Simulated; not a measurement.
SbRu

Input

```
crystal:
  lattice:
    - [6.112085104, 0.059608, 0.0]
    - [0.037023, 3.778604403, 0.0]
    - [0.0, 0.0, 6.699516337]
  atoms:
    - { symbol: Sb, position: [0.2009024171, 0.2523229667, 0.5822150023] }
    - { symbol: Sb, position: [0.300340355, 0.7457079099, 0.0770463286] }
    - { symbol: Sb, position: [0.7009024171, 0.2523229667, 0.9177849977] }
    - { symbol: Sb, position: [0.800340355, 0.7457079099, 0.4229536714] }
    - { symbol: Ru, position: [0.0037804211, 0.2447073745, 0.2017274437] }
    - { symbol: Ru, position: [0.4949768068, 0.7572617488, 0.7087552777] }
    - { symbol: Ru, position: [0.5037804211, 0.2447073745, 0.2982725563] }
    - { symbol: Ru, position: [0.9949768068, 0.7572617488, 0.7912447223] }
basis:
  ecutwfc: 420
kpoints:
  mp_grid: { grid: [6, 8, 6] }
hamiltonian:
  xc: pbe
scf:
  occupations: { method: gaussian, width: 0.1 }
output:
  forces: true
  stress: true
  eigenvalues: true
  populations: true
  write_density: true
  write_potential: true
  elf: true
  volumetric_format: npy
```

Run with:

```sh
dft run input.yaml --threads 1 --pin off --max-ram 2560MiB --backend cpu --events-out ev --progress --plain --runs-dir out
```

Below, planes, directions and counts refer to the conventional cell (a = 3.78 Å, b = 6.70 Å, c = 6.11 Å, α = 90.00°, β = 91.12°, γ = 90.00°).

Space group Pc; changed on purpose from its base cell (strained and moved within a subgroup); computed pressure about −4 GPa in this cell; computed without spin polarisation.

Computed with DFT PBE, scalar-relativistic, plane waves, PAW.

**What can the converged valence pseudo-density and electron localisation function tell about the bonding?**

Sb–Ru (2.65 Å): ρ at the midpoint is about 0.43 e/Å³; the ELF is about 0.40 at the midpoint.

**Does the calculation give a band gap?**

It has no gap at the Fermi level in this calculation.

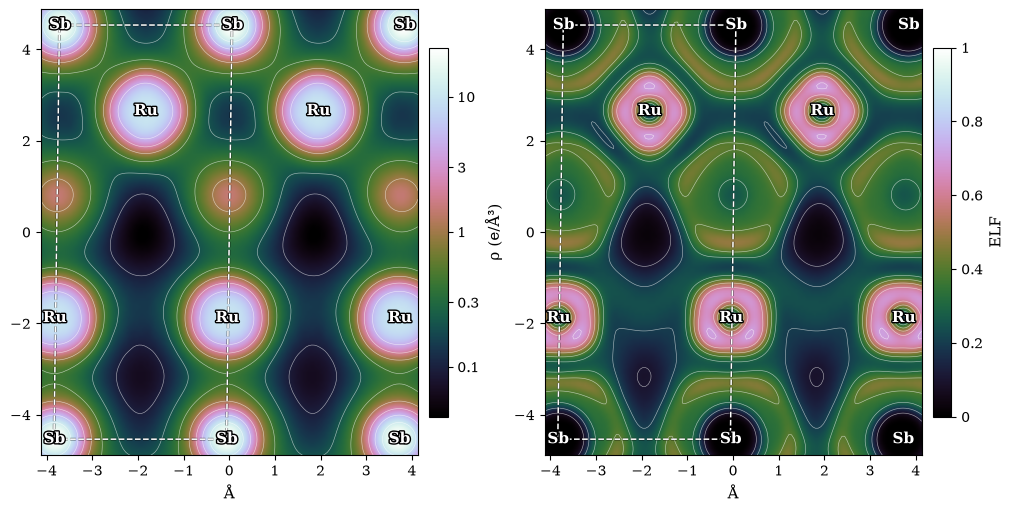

Computed valence pseudo-density and electron localisation function on the (011) plane of the conventional cell, in this order. Atoms just off the plane (Sb, 0.7 Å away) can leave unmarked features too.

Core electrons are frozen (PAW), and the valence fields are smoothed inside the atomic spheres.

The PBE single point behind this (8 atoms in its input) took 2.7 min on one thread of Arm Neoverse V2, with a peak memory of 1 GiB. The host was shared, so the time is rough. The program was a development build.
